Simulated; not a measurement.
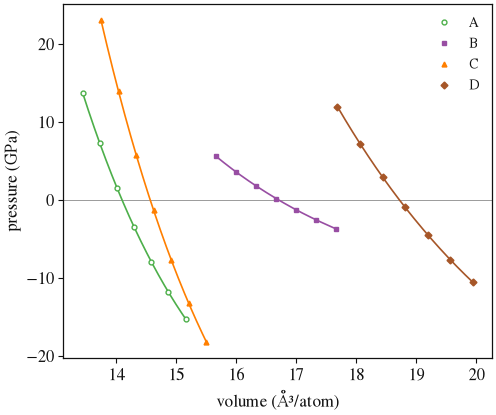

The plot gives the computed pressure against volume, with one curve for each element, for Al, Ir, Rh and Ta (all in space group P6_3/mmc (No. 194)). The labels are replaced by letters.

How it was computed, with an electronic-structure code: all-electron LAPW DFT, no spin polarisation; energies at scaled volumes of the given cell, shape and fractions fixed, counted from the fit's minimum, third-order Birch-Murnaghan fit. Level: PBE.

- occupations: Fermi–Dirac
- smearing width: 0.05 eV
- potentials: all electron LAPW, scalar relativistic

Which letter stands for which compound?

A: Rh; B: Al; C: Ir; D: Ta.

Note: the atomic fractions, and in a volume scan the shape, are frozen while scaling, which makes layered, chain and framework solids too stiff.

Time and hardware: 4 timed runs behind this (PBE equation of state; inputs of 2 atoms) took 12 s to 3 min of wall time each, on one thread of various AMD EPYC, Arm Neoverse and Intel Xeon processors. The hosts were shared, and the program was a development build.
